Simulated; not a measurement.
## Two runs on CuO

System: CuO (P1, 4 atoms in the cell).
Method of the first run: Kohn-Sham DFT of a periodic cell, PBE, NC, no spin polarisation.

The structure derives from a Materials Project entry. Text and figures count atoms from 1; the logs count them from 0 in places.

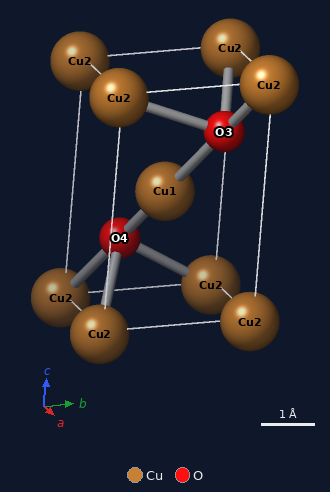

The input geometry (ball-and-stick view of the cell of the calculation, seen slightly off an axis; atoms are numbered from 1 in the order of the input). Near neighbours in the crystal (not all of them lie inside the picture): Cu has 6 O at 1.94 to 2.30 Å; O has 6 Cu at 1.94 to 2.30 Å.

Input, the first run:
```yaml
crystal:
  lattice:
    - [0.0, -2.11656, -2.11656]
    - [-2.11656, 0.0, -2.11656]
    - [2.11656, 2.11656, -4.23312]
  atoms:
    - { symbol: Cu, position: [0.50388754, 0.47698801, 0.4880064] }
    - { symbol: Cu, position: [0.00388754, 0.97698801, 0.9880064] }
    - { symbol: O, position: [0.74611246, 0.77301199, 0.7619936] }
    - { symbol: O, position: [0.24611246, 0.27301199, 0.2619936] }
hamiltonian:
  xc: pbe
  pseudopotentials: { kind: nc }
kpoints:
  mp_grid: { grid: [10, 10, 6] }
scf:
  occupations: { method: fermi_dirac, width: 0.05 }
output:
  forces: true
  stress: true
  eigenvalues: true
  write_density: true
  write_potential: true
  elf: true
  volumetric_format: npy
```

Launched with:
```bash
dft run input.yaml --threads 2 --pin off --max-ram 5632MiB --backend cpu --events-out ev --progress --plain --runs-dir out
```

Hardware: 2 threads of Arm Neoverse V2, 24 GiB of memory available, shared host.

Output, shortened to warnings, some set-up lines, iterations and results (the first run):
```
Basis set: ecut = 1251.723767 eV, 3833 PW (Γ), exchange–correlation on 72×72×120 points (8 copies of the dense FFT grid, shifted against one another)
Symmetry: 2 space group operations
k-points: 304 of 600 (time reversal used)
Initial density: superposition of atomic densities (chi_scale 0.1, normalization cell, long waves kept (reshape's long-wave potential 0.00 eV rms))
[...]
SCF iter   1: F=—  HF=-11252.407278 eV  |F-HF|=—  |Δ(HF+E_count)|=         —  Δρ=9.44e-2  dr2=1.01e0  ethr=3.10e-3  ⟨swp⟩=4.9  Hψ=32570  notcnv=0
SCF iter   2: F=—  HF=-11252.217850 eV  |F-HF|=—  |Δ(HF+E_count)|=   1.89e-1  Δρ=3.92e-2  dr2=1.68e-1  ethr=2.03e-3  ⟨swp⟩=2.7  Hψ=18845  notcnv=0
SCF iter   3: F=—  HF=-11252.196583 eV  |F-HF|=—  |Δ(HF+E_count)|=   2.13e-2  Δρ=2.10e-2  dr2=3.31e-2  ethr=3.36e-4  ⟨swp⟩=2.0  Hψ=10379  notcnv=0
SCF iter   4: F=—  HF=-11252.196661 eV  |F-HF|=—  |Δ(HF+E_count)|=   7.79e-5  Δρ=3.67e-3  dr2=2.57e-3  ethr=6.62e-5  ⟨swp⟩=2.2  Hψ=13651  notcnv=0
SCF iter   5: F=—  HF=-11252.196843 eV  |F-HF|=—  |Δ(HF+E_count)|=   1.82e-4  Δρ=1.05e-3  dr2=1.55e-4  ethr=5.14e-6  ⟨swp⟩=2.9  Hψ=17821  notcnv=0
SCF iter   6: F=—  HF=-11252.196971 eV  |F-HF|=—  |Δ(HF+E_count)|=   1.28e-4  Δρ=1.74e-4  dr2=6.03e-6  ethr=3.11e-7  ⟨swp⟩=2.0  Hψ=11983  notcnv=0
SCF iter   7: F=—  HF=-11252.196731 eV  |F-HF|=—  |Δ(HF+E_count)|=   2.40e-4  Δρ=6.68e-5  dr2=4.58e-7  ethr=1.21e-8  ⟨swp⟩=2.0  Hψ=12150  notcnv=0
SCF iter   8: F=-11252.196731 eV  HF=-11252.196731 eV  |F-HF|=4.33e-9  |Δ(HF+E_count)|=   1.67e-7  Δρ=2.04e-5  dr2=3.49e-8  ethr=2.00e-10  ⟨swp⟩=8.6  Hψ=59786  notcnv=0
SCF 1 converged in 8 iterations: F = -11252.196731 eV  dr2 = 3.49e-8
SCF converged after 8 iterations
Free energy (F): -11252.196731 eV
Harris-Foulkes:  -11252.196731 eV  (|F-HF|=4.33e-9)
Internal energy: -11252.170614 eV  (E = F + TS)
E sigma→0 (E₀):  -11252.183672 eV
Entropy (-TS):   -0.026118 eV (-6.529 meV/atom)
Fermi energy:    13.529318 eV
--- Per-component energies (eV) ---
  E_band       = -770.413376
  E_kinetic    = 5388.540227
  E_local      = -9605.330324  (includes V_loc(G=0)·N_el)
  E_nonlocal   = -1995.520348
  E_hartree    = 3506.971390
  E_xc         = -1524.601270
  E_vxc        = -1572.032979  (∫ρ·V_xc dr)
  E_ewald      = -7022.230289
  E_smearing   = -0.026118  (= −TS)
  E_closure    = 0.000000  (closes the sum)
  Σ components = -11252.196731   (vs F -11252.196731, Δ=0.00e0)
--- Forces (eV/Å), atoms counted from 1 ---
  atom   1  Cu    -0.21989611     0.31365655    -1.13924904
  atom   2  Cu    -0.21989611     0.31365655    -1.13924904
  atom   3  O      0.21988234    -0.31363520     1.13920262
  atom   4  O      0.21988234    -0.31363520     1.13920262
  max |Σ_I F_I| component: 9.29e-5 eV/Å
--- Stress (GPa, compression-positive) ---
        2.618498       0.216958      -0.669491
        0.216958       3.357991       1.018866
       -0.669491       1.018866      10.578276
  P = ⅓ Tr σ = 5.5183 GPa (55.183 kbar)
```

For the second run the input was changed thus:
```diff
-  pseudopotentials: { kind: nc }
+  pseudopotentials: { kind: paw }
-  mp_grid: { grid: [10, 10, 6] }
+  mp_grid: { grid: [4, 4, 2] }
-  write_density: true
-  write_potential: true
-  elf: true
-  volumetric_format: npy
```

How does the second run compare with the first run?

The total energies belong to different models, so their difference says nothing on which is more stable or more accurate. The largest force goes from 1.202 to 1.234 eV/Å. The SCF takes 6 iterations against 8. The default cutoff goes from 1251.7 to 420 eV with the change. The irreducible k-points go from 304 to 20. The plane waves at Γ go from 3833 to 707. The two runs start from different initial densities, which also moves the count.

Output, shortened to warnings, some set-up lines, iterations and results (the second run):
```
Basis set: ecut = 420 eV, 707 PW (Γ), exchange–correlation on 48×48×72 points (8 copies of the dense FFT grid, shifted against one another)
Symmetry: 2 space group operations
k-points: 20 of 32 (time reversal used)
Initial density: superposition of atomic densities (neutral atoms: chi_scale 0, normalization atom), corrected by the library's trained network
[...]
SCF iter   1: F=—  HF=-14381.688192 eV  |F-HF|=—  |Δ(HF+E_count)|=         —  Δρ=8.18e-3  dr2=6.66e-3  ethr=1.77e-3  ⟨swp⟩=5.3  Hψ=2002  notcnv=0
SCF iter   2: F=—  HF=-14381.683453 eV  |F-HF|=—  |Δ(HF+E_count)|=   4.74e-3  Δρ=1.80e-3  dr2=3.60e-4  ethr=1.33e-5  ⟨swp⟩=2.0  Hψ=1169  notcnv=0
SCF iter   3: F=—  HF=-14381.683389 eV  |F-HF|=—  |Δ(HF+E_count)|=   6.33e-5  Δρ=4.08e-4  dr2=2.41e-5  ethr=7.21e-7  ⟨swp⟩=2.4  Hψ=1094  notcnv=0
SCF iter   4: F=—  HF=-14381.683417 eV  |F-HF|=—  |Δ(HF+E_count)|=   2.78e-5  Δρ=1.34e-4  dr2=2.57e-6  ethr=4.83e-8  ⟨swp⟩=2.0  Hψ=892  notcnv=0
SCF iter   5: F=-14381.683417 eV  HF=-14381.683417 eV  |F-HF|=1.19e-7  |Δ(HF+E_count)|=   3.71e-7  Δρ=2.59e-5  dr2=7.69e-8  ethr=5.14e-9  ⟨swp⟩=2.0  Hψ=1080  notcnv=0
SCF iter   6: F=-14381.683417 eV  HF=-14381.683417 eV  |F-HF|=1.27e-9  |Δ(HF+E_count)|=   1.30e-7  Δρ=3.70e-6  dr2=2.32e-9  ethr=1.54e-10  ⟨swp⟩=3.0  Hψ=2133  notcnv=0
SCF 1 converged in 6 iterations: F = -14381.683417 eV  dr2 = 2.32e-9
SCF converged after 6 iterations
Free energy (F): -14381.683417 eV
Harris-Foulkes:  -14381.683417 eV  (|F-HF|=1.27e-9)
Internal energy: -14381.660862 eV  (E = F + TS)
E sigma→0 (E₀):  -14381.672139 eV
Entropy (-TS):   -0.022555 eV (-5.639 meV/atom)
Fermi energy:    13.104492 eV
--- Per-component energies (eV) ---
  E_band       = -787.103139
  E_kinetic    = 942.269073
  E_local      = -9220.061303  (includes V_loc(G=0)·N_el)
  E_nonlocal   = 887.225917
  E_hartree    = 4000.454964
  E_xc         = -323.172582
  E_vxc        = -414.896271  (∫ρ·V_xc dr)
  E_paw        = -3646.151833  (= ΣΔE_a)
  E_vpaw       = -982.555882  (= ΣTr[D̂ρ^β])
  E_aug_tail   = 0.005191  (compensation charges beyond the density's cutoff)
  E_ewald      = -7022.230289
  E_smearing   = -0.022555  (= −TS)
  E_closure    = 0.000000  (closes the sum)
  Σ components = -14381.683417   (vs F -14381.683417, Δ=0.00e0)
--- Forces (eV/Å), atoms counted from 1 ---
  atom   1  Cu    -0.21911015     0.39322916    -1.14873921
  atom   2  Cu    -0.21911015     0.39322916    -1.14873921
  atom   3  O      0.21910976    -0.39322904     1.14873974
  atom   4  O      0.21910976    -0.39322904     1.14873974
  max |Σ_I F_I| component: 1.07e-6 eV/Å
--- Stress (GPa, compression-positive) ---
        4.152076       0.251484      -1.104342
        0.251483       4.605652       0.334031
       -1.104343       0.334029       7.441484
  P = ⅓ Tr σ = 5.3997 GPa (53.997 kbar)
```

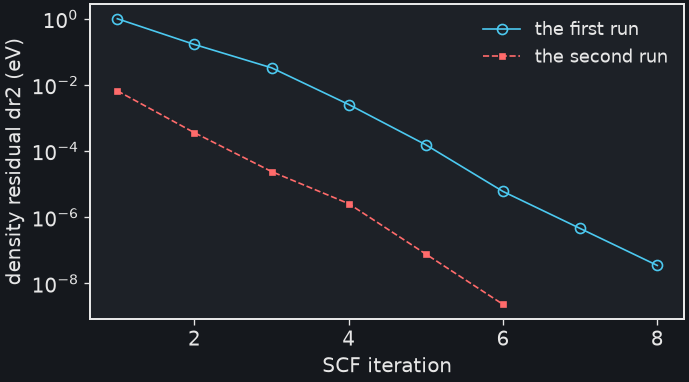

Convergence of the two runs: density residual dr2 against the SCF iteration. The first run takes 8 iterations in all, and the second run takes 6.

The two runs side by side:

| quantity | the first run | the second run |
| --- | --- | --- |
| outcome | converged | converged |
| free energy per atom (eV) | −2813.0492 | −3595.4209 |
| energy per atom, smearing taken to zero (eV) | −2813.0459 | −3595.4180 |
| gap on the mesh (eV) | 0.00 | 0.00 |
| pressure (GPa) | 5.52 | 5.40 |
| largest force (eV/Å) | 1.202 | 1.234 |
| SCF iterations | 8 | 6 |
| irreducible k-points | 304 | 20 |
| plane waves at Γ | 3833 | 707 |
| wall time (shared host) | 74 s | 1 s |

For both runs: The run has no spin polarisation, so a magnetic state may lie lower. For the second run: The k-point mesh may be coarse for a cell of this size, so the results may not be converged.
